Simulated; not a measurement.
Geometry relaxation, with input and output: Al$_{9}$N (part 1 of 2)

The run: geometry relaxation of Al$_{9}$N (slab, 10 atoms in the cell). Method and program: DFT PBEsol, scalar-relativistic, plane waves, PAW, no spin polarisation.

The structure derives from a Materials Project entry. The input holds or restrains some coordinates. It belongs to a series of runs on one base structure; here: N over the place (0/4, 2/4) of the surface cell, its height relaxed.

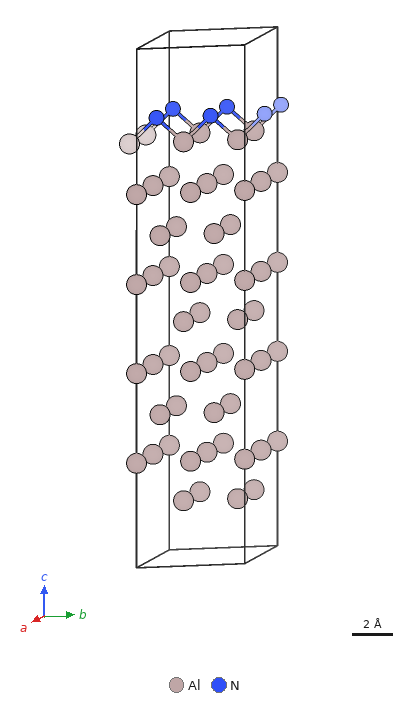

**Figure 1.** The input geometry (ball-and-stick view of the 2 × 2 repeat of the cell, with the vacuum cut short, seen slightly off an axis; neighbours outside the cell are drawn fainter). An atom can appear more than once, as a periodic image.

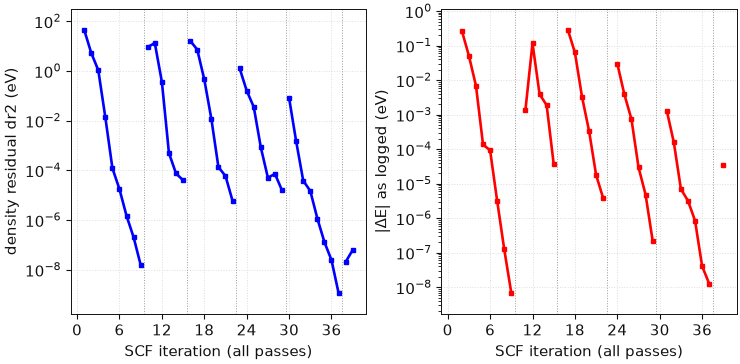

**Figure 2.** Convergence of the self-consistent field: density residual dr2 and size of the energy change against the SCF iteration. The dotted lines part the SCF passes of the relaxation: geometry steps, rejected trials and re-solves on a re-selected basis. The 6 passes take 2 to 9 iterations each, 39 in all.

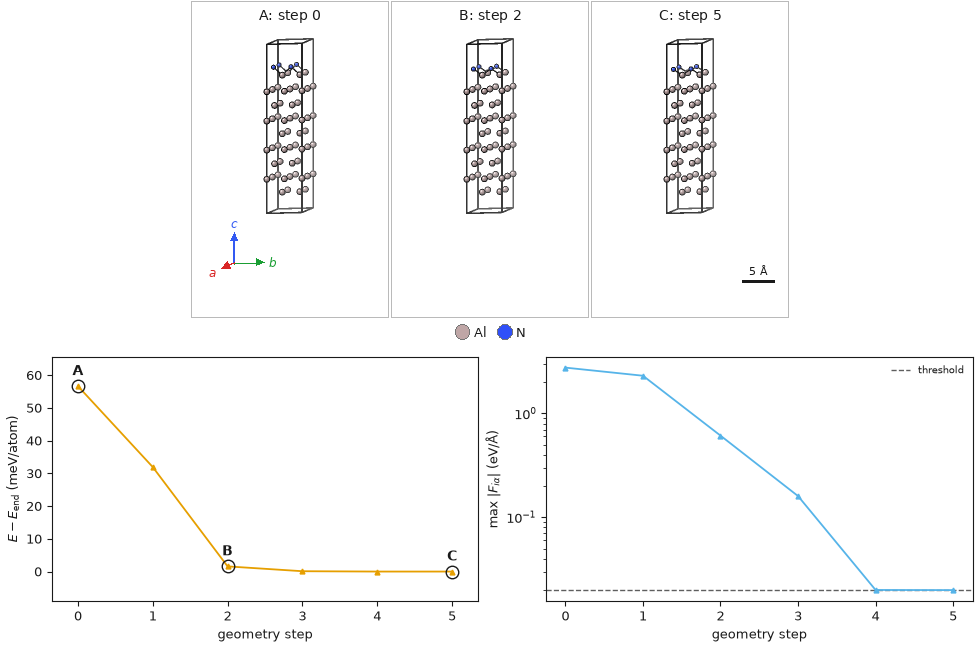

**Figure 3.** Frames of the restrained relaxation (ball-and-stick view of the 2 × 2 repeat of the cell, with the vacuum cut short, seen slightly off an axis) above the curves, on which the letters mark them (the first geometry is step 0 here and step 1 in the log).

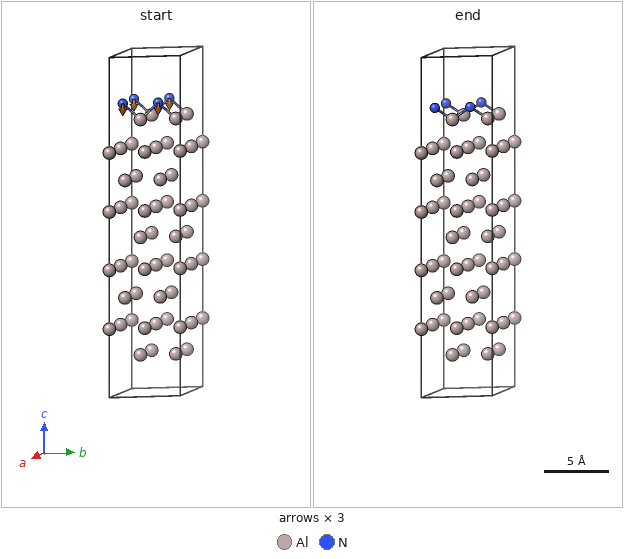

**Figure 4.** Before (left) and after (right) the restrained relaxation, at one scale (ball-and-stick view of the 2 × 2 repeat of the cell, with the vacuum cut short, seen slightly off an axis). The orange arrows give the displacements, magnified 3 times. The energy falls by 56.6 meV per atom in 5 geometry steps. The largest force component left free by the constraints goes from 2.8 to 0.02 eV/Å. N10 moves most: 0.34 Å. Al stays in place. The cell doesn't change. Among the contacts that change: Al9–N10 1.924 → 1.710 Å. Among the angles that change: Al9–N10–Al9 95.0° → 112.0°, N10–Al9–N10 95.0° → 112.0°. (Atoms are counted from 1 in the order of the input.)

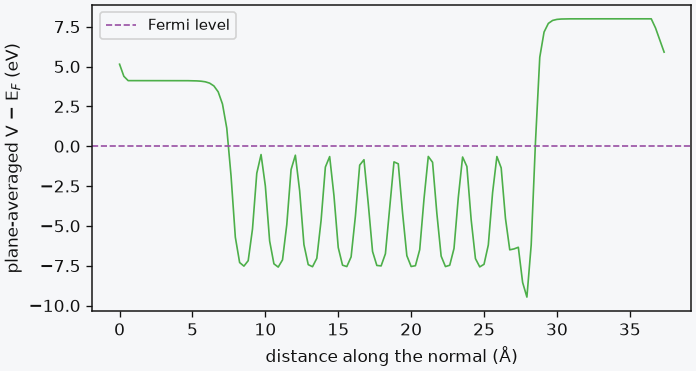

**Figure 5.** Plane average of the electrostatic potential energy of an electron across the cell, from the Fermi level. The vacuum level lies 7.99 eV above the Fermi level on the upper side and 4.11 eV on the lower.

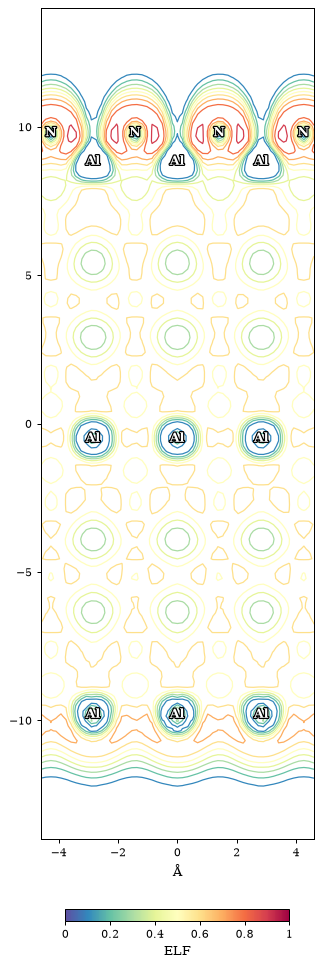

**Figure 6.** ELF on the (100) plane of the calculation cell, a cut from vacuum to vacuum. Atoms in the plane: Al and N. Al–N (1.71 Å): the ELF is about 0.85 at the midpoint. The fields are those of the smooth PAW valence density.

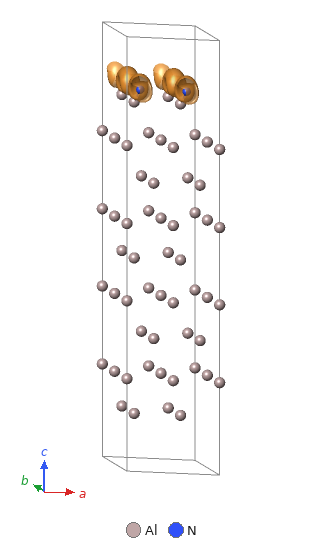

**Figure 7.** Isosurface of the ELF at 0.8 (orange), seen slightly off an axis. Core shells and regions of very low density are left out. Sticks mark near contacts. Values along some short contacts: Al–N (1.71 Å): the ELF is about 0.85 at the midpoint.

The input and output of the run follow.

Input:
```yaml
crystal:
  lattice:
    - [2.8362844918, 0.0, 0.0]
    - [-1.4181422459, 2.4562944222, 0.0]
    - [0.0, 0.0, 37.6442989108]
  atoms:
    - { symbol: Al, position: [0.3333333333, 0.6666666667, 0.2257978033] }
    - { symbol: Al, position: [0.0, 0.0, 0.2877072406] }
    - { symbol: Al, position: [0.6666666667, 0.3333333333, 0.3496166779] }
    - { symbol: Al, position: [0.0, 0.0, 0.4115261153] }
    - { symbol: Al, position: [0.3333333333, 0.6666666667, 0.4729161237] }
    - { symbol: Al, position: [0.0, 0.0, 0.5342805556] }
    - { symbol: Al, position: [0.6666666667, 0.3333333333, 0.5966221375] }
    - { symbol: Al, position: [0.0, 0.0, 0.6583877038] }
    - { symbol: Al, position: [0.3333333333, 0.6666666667, 0.7209215701] }
    - { symbol: "N", position: [0.3333333333, 1.1666666667, 0.7554553517] }
basis:
  ecutwfc: 420
kpoints:
  mp_grid: { grid: [12, 12, 1] }
hamiltonian:
  xc: pbesol
scf:
  occupations: { method: gaussian, width: 0.1 }
output:
  forces: true
  eigenvalues: true
  write_density: true
  write_potential: true
  elf: true
  volumetric_format: npy
relax:
  adjacent_minimum: "off"
  f_tol: 0.02
  max_steps: 25
  constraints: [{ sites: [0, 1, 2, 3, 4, 5, 6, 7, 8] }, { site: 9, fix: xy }]
efield:
  axis: 3
  dipole_correction: true
  ramp_width: 0.04
```

Run as:
```bash
dft run input.yaml --threads 1 --pin off --max-ram 2560MiB --backend cpu --events-out ev --progress --plain --runs-dir out
```

Output:
```
Engine: dft, x86_64-unknown-linux-gnu
Pseudopotentials: kind: paw
Pseudopotential: Al, paw, valence charge 3, recommended cutoff 420 eV (normal), Al.paw
Pseudopotential: N, paw, valence charge 5, recommended cutoff 420 eV (normal), N.paw
Functional definition: PBEsol
  exchange = pbesol_x
  correlation = pbesol_c
Crystal: 10 atoms, lattice volume = 262.258 Å³
Basis set: ecut = 420 eV, 5189 PW (Γ), exchange–correlation on 40×40×512 points (8 copies of the dense FFT grid, shifted against one another)
Bands: 26, of which v1, the nominal top of the filled ones, is band 16 counted from 1 (15 counted from 0)
Symmetry: 2 space group operations
Space group: Cm (ITA 8), of the structure as read, at distance tolerance 6.4e-5 Å
k-points: 43 of 144 (time reversal used)
Non-local potential: Al, projectors of the file, l = 0: 2, l = 1: 2, l = 2: 1
Non-local potential: N, projectors of the file, l = 0: 2, l = 1: 2, l = 2: 1
PAW form: soft (Blöchl's): semilocal exchange-correlation on the pseudo side does not see the compensation charge
PAW frozen core: Al, regenerated for the run's functional, and the local potential with it (the file was generated under x = pbe(κ = 0.804, μ = 0.2195149727645171), c = pbe(β = 0.06672455060314922))
PAW frozen core: N, regenerated for the run's functional, and the local potential with it (the file was generated under x = pbe(κ = 0.804, μ = 0.2195149727645171), c = pbe(β = 0.06672455060314922))
PAW one-centre angular grid: Al, 110 points (default); XC on 64 Gauss nodes
PAW one-centre angular grid: N, 110 points (default); XC on 64 Gauss nodes
Initial density: superposition of atomic densities (neutral atoms: chi_scale 0, normalization atom), corrected by the library's trained network
Initial wavefunctions: pseudopotential atomic-orbital guess
Functional: x = pbesol(κ = 0.804, μ = 0.12345679012345678), c = pbesol(β = 0.046)
SCF iter   1: F=—  HF=-5097.161865 eV  |F-HF|=—  |Δ(HF+E_count)|=         —  Δρ=2.54e-2  dr2=4.55e1  ethr=1.77e-3  p=-0.180 e·Å  D=-1.24e-1 V/Å  ΔV_dip=4.67 eV  dr2_dipole=3.43e1  V_vac-E_F(+/−)=8.54/3.87 eV  ⟨swp⟩=10.7  Hψ=8606  notcnv=0  defer=5
efield: sawtooth ramp at fractional position 0.9706 (placed from the atoms, in the widest stretch of the axis that holds none; the zero of the levels goes with the place), width 0.0400; the density the first Hamiltonian is built on has a dipole p = -0.180 e·Å; the dipole correction subtracts the counter field D = -1.24e-1 V/Å, which shifts the + side's vacuum level by +4.67 eV against the − side's; the planar-averaged density in the ramp window peaks in size at 2.7e-5 e/Å³
preconditioner: auto → LDOS  [metal: Δε(μ)=0.027 eV  Ē_g=7.301 eV  σ=0.100 eV  W_gap=0.15  n_scr=22 (ndim 8)  ℏωp=13.0 eV  f_vac=0.369  D(μ)=4.57/eV (n_scr^D=20)  β→1.0]
SCF iter   2: F=—  HF=-5096.888999 eV  |F-HF|=—  |Δ(HF+E_count)|=   2.73e-1  Δρ=1.24e-2  dr2=5.34e0  ethr=1.77e-3  p=-0.150 e·Å  D=-1.03e-1 V/Å  ΔV_dip=3.89 eV  dr2_dipole=4.30e0  V_vac-E_F(+/−)=8.06/4.17 eV  ⟨swp⟩=2.0  Hψ=1604  notcnv=0  defer=107
SCF iter   3: F=—  HF=-5096.838255 eV  |F-HF|=—  |Δ(HF+E_count)|=   5.07e-2  Δρ=5.07e-3  dr2=1.07e0  ethr=1.77e-3  p=-0.151 e·Å  D=-1.04e-1 V/Å  ΔV_dip=3.93 eV  dr2_dipole=8.69e-1  V_vac-E_F(+/−)=8.05/4.12 eV  ⟨swp⟩=1.2  Hψ=1152  notcnv=0  defer=93
SCF iter   4: F=—  HF=-5096.831335 eV  |F-HF|=—  |Δ(HF+E_count)|=   6.92e-3  Δρ=6.48e-4  dr2=1.34e-2  ethr=1.77e-3  p=-0.155 e·Å  D=-1.07e-1 V/Å  ΔV_dip=4.02 eV  dr2_dipole=9.57e-3  V_vac-E_F(+/−)=8.11/4.09 eV  ⟨swp⟩=1.1  Hψ=1124  notcnv=0  defer=84
SCF iter   5: F=—  HF=-5096.831472 eV  |F-HF|=—  |Δ(HF+E_count)|=   1.37e-4  Δρ=1.57e-4  dr2=1.22e-4  ethr=4.18e-5  p=-0.155 e·Å  D=-1.07e-1 V/Å  ΔV_dip=4.02 eV  dr2_dipole=1.09e-5  V_vac-E_F(+/−)=8.11/4.10 eV  ⟨swp⟩=1.5  Hψ=1268  notcnv=0  defer=105
SCF iter   6: F=—  HF=-5096.831564 eV  |F-HF|=—  |Δ(HF+E_count)|=   9.24e-5  Δρ=5.49e-5  dr2=1.73e-5  ethr=3.82e-7  p=-0.155 e·Å  D=-1.07e-1 V/Å  ΔV_dip=4.02 eV  dr2_dipole=7.36e-6  V_vac-E_F(+/−)=8.11/4.10 eV  ⟨swp⟩=2.5  Hψ=1924  notcnv=0  defer=105
iter 7 did not close the SCF: its close was put off until two iterations running show no level that it waits for move by more than its bar (scf_convergence_deferred on its scf_iter line)
SCF iter   7: F=-5096.831566 eV  HF=-5096.831567 eV  |F-HF|=1.52e-6  |Δ(HF+E_count)|=   3.17e-6  Δρ=1.20e-5  dr2=1.47e-6  ethr=3.12e-8  p=-0.155 e·Å  D=-1.07e-1 V/Å  ΔV_dip=4.01 eV  dr2_dipole=4.80e-7  V_vac-E_F(+/−)=8.11/4.10 eV  ⟨swp⟩=24.5  Hψ=12881  notcnv=0
iter 8 did not close the SCF: its close was put off until two iterations running show no level that it waits for move by more than its bar (scf_convergence_deferred on its scf_iter line)
SCF iter   8: F=-5096.831567 eV  HF=-5096.831567 eV  |F-HF|=1.89e-7  |Δ(HF+E_count)|=   1.26e-7  Δρ=5.09e-6  dr2=2.02e-7  ethr=4.58e-9  p=-0.155 e·Å  D=-1.07e-1 V/Å  ΔV_dip=4.01 eV  dr2_dipole=5.11e-8  V_vac-E_F(+/−)=8.11/4.10 eV  ⟨swp⟩=12.1  Hψ=8811  notcnv=0
SCF iter   9: F=-5096.831567 eV  HF=-5096.831567 eV  |F-HF|=7.17e-9  |Δ(HF+E_count)|=   6.84e-9  Δρ=1.31e-6  dr2=1.54e-8  ethr=6.32e-10  p=-0.155 e·Å  D=-1.07e-1 V/Å  ΔV_dip=4.01 eV  dr2_dipole=5.51e-9  V_vac-E_F(+/−)=8.11/4.10 eV  ⟨swp⟩=10.2  Hψ=8153  notcnv=0
SCF 1 converged in 9 iterations: F = -5096.831567 eV  dr2 = 1.54e-8
  greatest PAW one-centre occupation: 0.838 electrons in one spin orbital (limit 2), on the N atom at site 9 (counted from 0), in its partial waves of l = 0
relax step   1: F+E_penalty+E_count = -5096.83156736 eV  Δ(F+E_penalty+E_count) = +0.000e0 eV  max|allowed force component| = 2.765e0 eV/Å  Δτ_max = 0.0000 Å  (9 SCF iters, dr2 threshold 1.00e-5 eV, accepted)
Initial density: handed on by an earlier stage of this run
Initial wavefunctions: those handed on with the density
SCF iter   1: F=—  HF=-5097.200632 eV  |F-HF|=—  |Δ(HF+E_count)|=         —  Δρ=1.64e-2  dr2=9.25e0  ethr=3.10e-3  p=-0.155 e·Å  D=-1.07e-1 V/Å  ΔV_dip=4.01 eV  dr2_dipole=6.91e0  V_vac-E_F(+/−)=8.23/4.22 eV  ⟨swp⟩=2.4  Hψ=2869  notcnv=0  defer=147
efield: sawtooth ramp at fractional position 0.9706 (handed on by an earlier solve), width 0.0400; the density the first Hamiltonian is built on has a dipole p = -0.155 e·Å; the dipole correction subtracts the counter field D = -1.07e-1 V/Å, which shifts the + side's vacuum level by +4.01 eV against the − side's; the planar-averaged density in the ramp window peaks in size at 1.7e-7 e/Å³
preconditioner: auto → LDOS  [metal: Δε(μ)=0.028 eV  Ē_g=7.456 eV  σ=0.100 eV  W_gap=0.15  n_scr=22 (ndim 8)  ℏωp=13.0 eV  f_vac=0.370  D(μ)=2.79/eV (n_scr^D=16)  β→1.0]
SCF iter   2: F=—  HF=-5097.201997 eV  |F-HF|=—  |Δ(HF+E_count)|=   1.37e-3  Δρ=1.70e-2  dr2=1.32e1  ethr=3.10e-3  p=-0.169 e·Å  D=-1.17e-1 V/Å  ΔV_dip=4.39 eV  dr2_dipole=1.07e1  V_vac-E_F(+/−)=8.32/3.93 eV  ⟨swp⟩=2.0  Hψ=1671  notcnv=0  defer=152
SCF iter   3: F=—  HF=-5097.084670 eV  |F-HF|=—  |Δ(HF+E_count)|=   1.17e-1  Δρ=2.67e-3  dr2=3.60e-1  ethr=3.10e-3  p=-0.161 e·Å  D=-1.11e-1 V/Å  ΔV_dip=4.17 eV  dr2_dipole=3.13e-1  V_vac-E_F(+/−)=8.22/4.05 eV  ⟨swp⟩=1.2  Hψ=1211  notcnv=0  defer=151
SCF iter   4: F=—  HF=-5097.080735 eV  |F-HF|=—  |Δ(HF+E_count)|=   3.94e-3  Δρ=2.76e-4  dr2=4.93e-4  ethr=1.12e-3  p=-0.155 e·Å  D=-1.07e-1 V/Å  ΔV_dip=4.03 eV  dr2_dipole=3.37e-6  V_vac-E_F(+/−)=8.11/4.08 eV  ⟨swp⟩=1.9  Hψ=1490  notcnv=0  defer=155
SCF iter   5: F=—  HF=-5097.078855 eV  |F-HF|=—  |Δ(HF+E_count)|=   1.88e-3  Δρ=1.30e-4  dr2=7.47e-5  ethr=1.54e-6  p=-0.156 e·Å  D=-1.08e-1 V/Å  ΔV_dip=4.05 eV  dr2_dipole=2.12e-6  V_vac-E_F(+/−)=8.13/4.08 eV  ⟨swp⟩=3.0  Hψ=2182  notcnv=0  defer=155
SCF iter   6: F=-5097.078821 eV  HF=-5097.078892 eV  |F-HF|=7.12e-5  |Δ(HF+E_count)|=   3.71e-5  Δρ=5.33e-5  dr2=3.98e-5  ethr=2.33e-7  p=-0.156 e·Å  D=-1.07e-1 V/Å  ΔV_dip=4.04 eV  dr2_dipole=3.60e-5  V_vac-E_F(+/−)=8.12/4.08 eV  ⟨swp⟩=25.0  Hψ=14073  notcnv=0
SCF 2 converged in 6 iterations: F = -5097.078821 eV  dr2 = 3.98e-5
  Residual-converged pass: ⟨swp⟩=1.1  Hψ=1294  notcnv=0  max |occ|·‖R‖ = 7.0e-9 eV (tolerance 1.0e-8 eV)  dr2=3.98e-5  dr2_onsite=1.09e-7  max |Δocc| = 3.1e-10
  greatest PAW one-centre occupation: 0.836 electrons in one spin orbital (limit 2), on the N atom at site 9 (counted from 0), in its partial waves of l = 0
relax step   2: F+E_penalty+E_count = -5097.07882100 eV  Δ(F+E_penalty+E_count) = -2.473e-1 eV  max|allowed force component| = 2.310e0 eV/Å  Δτ_max = 0.0969 Å  (6 SCF iters, dr2 threshold 1.00e-4 eV, accepted)
SCF iter   1: F=—  HF=-5097.738151 eV  |F-HF|=—  |Δ(HF+E_count)|=         —  Δρ=2.41e-2  dr2=1.64e1  ethr=3.10e-3  p=-0.156 e·Å  D=-1.07e-1 V/Å  ΔV_dip=4.04 eV  dr2_dipole=1.16e1  V_vac-E_F(+/−)=8.34/4.30 eV  ⟨swp⟩=3.6  Hψ=3712  notcnv=0  defer=80
efield: sawtooth ramp at fractional position 0.9706 (handed on by an earlier solve), width 0.0400; the density the first Hamiltonian is built on has a dipole p = -0.156 e·Å; the dipole correction subtracts the counter field D = -1.07e-1 V/Å, which shifts the + side's vacuum level by +4.04 eV against the − side's; the planar-averaged density in the ramp window peaks in size at 4.0e-7 e/Å³
preconditioner: auto → LDOS  [metal: Δε(μ)=0.020 eV  Ē_g=7.617 eV  σ=0.100 eV  W_gap=0.11  n_scr=22 (ndim 8)  ℏωp=13.0 eV  f_vac=0.375  D(μ)=3.02/eV (n_scr^D=16)  β→1.0]
SCF iter   2: F=—  HF=-5097.449349 eV  |F-HF|=—  |Δ(HF+E_count)|=   2.89e-1  Δρ=1.48e-2  dr2=7.29e0  ethr=3.10e-3  p=-0.159 e·Å  D=-1.10e-1 V/Å  ΔV_dip=4.14 eV  dr2_dipole=5.55e0  V_vac-E_F(+/−)=8.13/3.99 eV  ⟨swp⟩=2.1  Hψ=2393  notcnv=0  defer=148
SCF iter   3: F=—  HF=-5097.385924 eV  |F-HF|=—  |Δ(HF+E_count)|=   6.34e-2  Δρ=3.11e-3  dr2=4.55e-1  ethr=3.10e-3  p=-0.150 e·Å  D=-1.04e-1 V/Å  ΔV_dip=3.90 eV  dr2_dipole=3.40e-1  V_vac-E_F(+/−)=8.03/4.13 eV  ⟨swp⟩=1.5  Hψ=1423  notcnv=0  defer=125
SCF iter   4: F=—  HF=-5097.382579 eV  |F-HF|=—  |Δ(HF+E_count)|=   3.34e-3  Δρ=1.00e-3  dr2=1.18e-2  ethr=1.42e-3  p=-0.153 e·Å  D=-1.05e-1 V/Å  ΔV_dip=3.96 eV  dr2_dipole=7.61e-3  V_vac-E_F(+/−)=8.06/4.10 eV  ⟨swp⟩=1.2  Hψ=1148  notcnv=0  defer=141
SCF iter   5: F=—  HF=-5097.382239 eV  |F-HF|=—  |Δ(HF+E_count)|=   3.40e-4  Δρ=2.88e-4  dr2=1.34e-4  ethr=3.67e-5  p=-0.152 e·Å  D=-1.05e-1 V/Å  ΔV_dip=3.95 eV  dr2_dipole=1.19e-5  V_vac-E_F(+/−)=8.05/4.09 eV  ⟨swp⟩=1.7  Hψ=1154  notcnv=0  defer=143
SCF iter   6: F=—  HF=-5097.382257 eV  |F-HF|=—  |Δ(HF+E_count)|=   1.79e-5  Δρ=1.02e-4  dr2=5.93e-5  ethr=3.13e-7  p=-0.151 e·Å  D=-1.04e-1 V/Å  ΔV_dip=3.93 eV  dr2_dipole=3.18e-6  V_vac-E_F(+/−)=8.03/4.09 eV  ⟨swp⟩=24.2  Hψ=14441  notcnv=0
SCF iter   7: F=-5097.382249 eV  HF=-5097.382253 eV  |F-HF|=4.33e-6  |Δ(HF+E_count)|=   3.81e-6  Δρ=4.47e-5  dr2=5.90e-6  ethr=1.85e-7  p=-0.151 e·Å  D=-1.05e-1 V/Å  ΔV_dip=3.93 eV  dr2_dipole=4.67e-7  V_vac-E_F(+/−)=8.03/4.10 eV  ⟨swp⟩=17.8  Hψ=12189  notcnv=0
SCF 3 converged in 7 iterations: F = -5097.382249 eV  dr2 = 5.90e-6
  Residual-converged pass: ⟨swp⟩=1.1  Hψ=1293  notcnv=0  max |occ|·‖R‖ = 7.1e-9 eV (tolerance 1.0e-8 eV)  dr2=5.90e-6  dr2_onsite=1.24e-7  max |Δocc| = 5.0e-10
  greatest PAW one-centre occupation: 0.834 electrons in one spin orbital (limit 2), on the N atom at site 9 (counted from 0), in its partial waves of l = 0
relax step   3: F+E_penalty+E_count = -5097.38224867 eV  Δ(F+E_penalty+E_count) = -3.034e-1 eV  max|allowed force component| = 6.118e-1 eV/Å  Δτ_max = 0.1950 Å  (7 SCF iters, dr2 threshold 1.00e-4 eV, accepted)
```

Run time: the PBEsol relaxation behind this (10 atoms in its input) took 4.4 min on one thread of Intel Xeon at 2.7 GHz, with a peak memory of 0.6 GiB. The host was shared, and the program was a development build.
